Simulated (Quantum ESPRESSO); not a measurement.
## TiAl₃: single-point calculation

- system: TiAl₃ (I4/mmm, 4 atoms in the cell)
- method: Kohn-Sham DFT of a periodic cell, PBEsol, GBRV 1.5 PBEsol, no spin polarisation (Quantum ESPRESSO 7.5)

The structure derives from a Materials Project entry. The volume is scaled by 1.06.

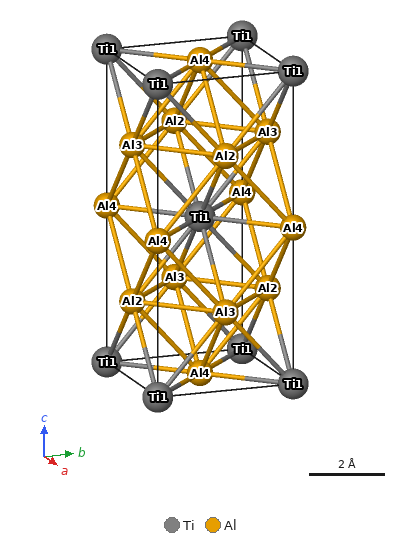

Figure 1. The structure (ball-and-stick view of the cell 2 times as large as that of the calculation, set on its symmetry axes, seen slightly off an axis; atoms are numbered from 1 in the order of the input). An atom can appear more than once, as a periodic image. Near neighbours in the periodic cell (some may lie outside the picture): Ti has 12 Al at 2.76 to 2.93 Å; Al has 8 Al at 2.76 to 2.93 Å and 4 Ti at 2.76 to 2.93 Å.

### Summary

| quantity | value |
| --- | --- |
| outcome | converged |
| space group (tolerance 0.01 Å) | I4/mmm (139) |
| electrons treated | 21 |
| free energy | −1894.6268 eV |
| Fermi energy | 8.936 eV |
| gap on the k-point mesh | none (metallic) |
| pressure | −6.31 GPa |
| hardware | 2 threads of AMD EPYC 7571, 128 GiB of memory available, shared host |
| wall time | 2.4 min (CPU time 4.7 min) |
| peak memory | 0.4 GiB |

Notes on the run: negative rho. The cell is under a tension of 6.3 GPa at this level, so it is not at its equilibrium volume.

### Input
```
&CONTROL
  calculation = 'scf'
  prefix = 'pwscf'
  outdir = './tmp'
  pseudo_dir = './pseudo'
  tstress = .true.
  disk_io = 'nowf'
/
&SYSTEM
  ibrav = 0
  nat = 4
  ntyp = 2
  ecutwfc = 45
  ecutrho = 360
  nbnd = 17
  occupations = 'smearing'
  smearing = 'fd'
  degauss = 0.00367493
/
&ELECTRONS
  conv_thr = 8d-10
  electron_maxstep = 120
  mixing_beta = 0.5
/
ATOMIC_SPECIES
Ti    47.8670 ti_pbesol_v1.4.uspp.F.UPF
Al    26.9815 al_pbesol_v1.uspp.F.UPF
CELL_PARAMETERS angstrom
  -1.9485889690    1.9485889690    4.3646247916
   1.9485889690   -1.9485889690    4.3646247916
   1.9485889690    1.9485889690   -4.3646247916
ATOMIC_POSITIONS crystal
Ti     0.0000000000    0.0000000000    0.0000000000
Al     0.2500000000    0.7500000000    0.5000000000
Al     0.7500000000    0.2500000000    0.5000000000
Al     0.5000000000    0.5000000000    0.0000000000
K_POINTS automatic
10 10 10 0 0 0
```

Launched with:
```bash
OMP_NUM_THREADS=1 mpirun -n 2 pw.x -nk 2 -in pw.in > pw.out
```

### Output
```
This program is part of the open-source Quantum ESPRESSO suite
     for quantum simulation of materials; please cite
         "P. Giannozzi et al., J. Phys.:Condens. Matter 21 395502 (2009);
         "P. Giannozzi et al., J. Phys.:Condens. Matter 29 465901 (2017);
         "P. Giannozzi et al., J. Chem. Phys. 152 154105 (2020);
          URL
     in publications or presentations arising from this work. More details at

     Message from routine setup:
     using ibrav=0 with symmetry is DISCOURAGED, use correct ibrav instead

     K-points division:     npool     =       2
     Subspace diagonalization in iterative solution of the eigenvalue problem:
     a serial algorithm will be used

     G-vector sticks info
     --------------------
     sticks:   dense  smooth     PW     G-vecs:    dense   smooth      PW
     Sum        2475    1225    437                51657    18307    3861

     Using Slab Decomposition

     bravais-lattice index     =            0
     lattice parameter (alat)  =       9.7543  a.u.
     unit-cell volume          =     447.3464 (a.u.)^3
     number of atoms/cell      =            4
     number of atomic types    =            2
     number of electrons       =        21.00
     number of Kohn-Sham states=           17
     kinetic-energy cutoff     =      45.0000  Ry
     charge density cutoff     =     360.0000  Ry
     scf convergence threshold =      8.0E-10
     mixing beta               =       0.5000
     number of iterations used =            8  plain     mixing
     Exchange-correlation= SLA  PW   PSX  PSC
                           (   1   4  10   8   0   0   0)

     celldm(1)=   9.754346  celldm(2)=   0.000000  celldm(3)=   0.000000
     celldm(4)=   0.000000  celldm(5)=   0.000000  celldm(6)=   0.000000

     crystal axes: (cart. coord. in units of alat)
               a(1) = (  -0.377503   0.377503   0.845566 )
               a(2) = (   0.377503  -0.377503   0.845566 )
               a(3) = (   0.377503   0.377503  -0.845566 )

     reciprocal axes: (cart. coord. in units 2 pi/alat)
               b(1) = (  0.000000  1.324491  0.591320 )
               b(2) = (  1.324491  0.000000  0.591320 )
               b(3) = (  1.324491  1.324491  0.000000 )

     PseudoPot. # 1 for Ti read from file:
     ti_pbesol_v1.4.uspp.F.UPF
     Pseudo is Ultrasoft + core correction, Zval = 12.0
     Generated by new atomic code, or converted to UPF format
     Using radial grid of  851 points,  6 beta functions with:
                l(1) =   0
                l(2) =   0
                l(3) =   1
                l(4) =   1
                l(5) =   2
                l(6) =   2
     Q(r) pseudized with  6 coefficients,  rinner =    1.000   1.000   1.000
                                                       1.000   1.000

     PseudoPot. # 2 for Al read from file:
     al_pbesol_v1.uspp.F.UPF
     Pseudo is Ultrasoft + core correction, Zval =  3.0
     Generated by new atomic code, or converted to UPF format
     Using radial grid of  893 points,  3 beta functions with:
                l(1) =   0
                l(2) =   1
                l(3) =   2
     Q(r) pseudized with  8 coefficients,  rinner =    0.900   0.900   0.900
                                                       0.900   0.900

     atomic species   valence    mass     pseudopotential
     Ti               12.00    47.86700     Ti( 1.00)
     Al                3.00    26.98150     Al( 1.00)

     16 Sym. Ops., with inversion, found

   Cartesian axes

     site n.     atom                  positions (alat units)
         1        Ti     tau(   1) = (   0.0000000   0.0000000   0.0000000  )
         2        Al     tau(   2) = (   0.3775035   0.0000000   0.4227831  )
         3        Al     tau(   3) = (   0.0000000   0.3775035   0.4227831  )
         4        Al     tau(   4) = (   0.0000000   0.0000000   0.8455662  )

     number of k points=   102  Fermi-Dirac smearing, width (Ry)=  0.0037

     Number of k-points >= 100: set verbosity='high' to print them.

     Dense  grid:    51657 G-vectors     FFT dimensions: (  60,  60,  60)

     Smooth grid:    18307 G-vectors     FFT dimensions: (  45,  45,  45)

     Check: negative core charge=   -0.000004

     Initial potential from superposition of free atoms

     starting charge      19.9929, renormalised to      21.0000

     negative rho (up, down):  9.916E-04 0.000E+00
     Starting wfcs are   22 randomized atomic wfcs

     Self-consistent Calculation

     iteration #  1     ecut=    45.00 Ry     beta= 0.50
     Davidson diagonalization with overlap
     ethr =  1.00E-02,  avg # of iterations =  3.8

     Threshold (ethr) on eigenvalues was too large:
     Diagonalizing with lowered threshold

     Davidson diagonalization with overlap
     ethr =  6.28E-04,  avg # of iterations =  1.9

     negative rho (up, down):  9.270E-04 0.000E+00

     total energy              =    -139.21735436 Ry
     estimated scf accuracy    <       0.14097170 Ry

     iteration #  2     ecut=    45.00 Ry     beta= 0.50
     Davidson diagonalization with overlap
     ethr =  6.71E-04,  avg # of iterations =  3.4

     negative rho (up, down):  7.086E-04 0.000E+00

     total energy              =    -139.19850280 Ry
     estimated scf accuracy    <       0.30047580 Ry

     iteration #  3     ecut=    45.00 Ry     beta= 0.50
     Davidson diagonalization with overlap
     ethr =  6.71E-04,  avg # of iterations =  2.4

     negative rho (up, down):  5.707E-04 0.000E+00

     total energy              =    -139.24993613 Ry
     estimated scf accuracy    <       0.02584903 Ry

     iteration #  4     ecut=    45.00 Ry     beta= 0.50
     Davidson diagonalization with overlap
     ethr =  1.23E-04,  avg # of iterations =  1.5

     negative rho (up, down):  5.033E-04 0.000E+00

     total energy              =    -139.25230997 Ry
     estimated scf accuracy    <       0.00108628 Ry

     iteration #  5     ecut=    45.00 Ry     beta= 0.50
     Davidson diagonalization with overlap
     ethr =  5.17E-06,  avg # of iterations =  4.7

     negative rho (up, down):  4.588E-04 0.000E+00

     total energy              =    -139.25249447 Ry
     estimated scf accuracy    <       0.00004762 Ry

     iteration #  6     ecut=    45.00 Ry     beta= 0.50
     Davidson diagonalization with overlap
     ethr =  2.27E-07,  avg # of iterations =  2.1

     negative rho (up, down):  4.571E-04 0.000E+00

     total energy              =    -139.25249976 Ry
     estimated scf accuracy    <       0.00000244 Ry

     iteration #  7     ecut=    45.00 Ry     beta= 0.50
     Davidson diagonalization with overlap
     ethr =  1.16E-08,  avg # of iterations =  2.2

     negative rho (up, down):  4.556E-04 0.000E+00

     total energy              =    -139.25250036 Ry
     estimated scf accuracy    <       0.00000067 Ry

     iteration #  8     ecut=    45.00 Ry     beta= 0.50
     Davidson diagonalization with overlap
     ethr =  3.17E-09,  avg # of iterations =  2.2

     negative rho (up, down):  4.556E-04 0.000E+00

     total energy              =    -139.25250049 Ry
     estimated scf accuracy    <       0.00000010 Ry

     iteration #  9     ecut=    45.00 Ry     beta= 0.50
     Davidson diagonalization with overlap
     ethr =  4.95E-10,  avg # of iterations =  1.4

     negative rho (up, down):  4.556E-04 0.000E+00

     total energy              =    -139.25250050 Ry
     estimated scf accuracy    <          1.2E-09 Ry

     iteration # 10     ecut=    45.00 Ry     beta= 0.50
     Davidson diagonalization with overlap
     ethr =  5.94E-12,  avg # of iterations =  3.4

     negative rho (up, down):  4.556E-04 0.000E+00

     End of self-consistent calculation

     Number of k-points >= 100: set verbosity='high' to print the bands.

     the Fermi energy is     8.9364 ev

!    total energy              =    -139.25250050 Ry
     estimated scf accuracy    <          6.8E-11 Ry
     smearing contrib. (-TS)   =      -0.00103754 Ry
     internal energy E=F+TS    =    -139.25146296 Ry

     The total energy is F=E-TS. E is the sum of the following terms:
     one-electron contribution =     -63.28440717 Ry
     hartree contribution      =      38.70241482 Ry
     xc contribution           =     -30.66244488 Ry
     ewald contribution        =     -84.00702574 Ry

     convergence has been achieved in  10 iterations

     Computing stress (Cartesian axis) and pressure

     negative rho (up, down):  4.556E-04 0.000E+00
          total   stress  (Ry/bohr**3)                   (kbar)     P=      -63.12
  -0.00043560   0.00000000  -0.00000000          -64.08        0.00       -0.00
   0.00000000  -0.00043560   0.00000000            0.00      -64.08        0.00
  -0.00000000   0.00000000  -0.00041610           -0.00        0.00      -61.21

=------------------------------------------------------------------------------=
   JOB DONE.
=------------------------------------------------------------------------------=
```

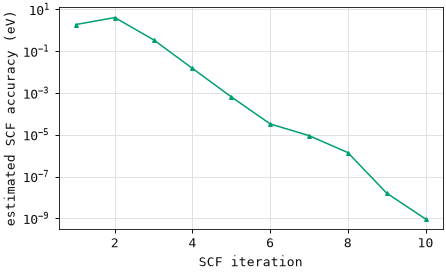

Figure 2. Convergence of the self-consistent field: estimated SCF accuracy against the iteration. The field takes 10 iterations in all.
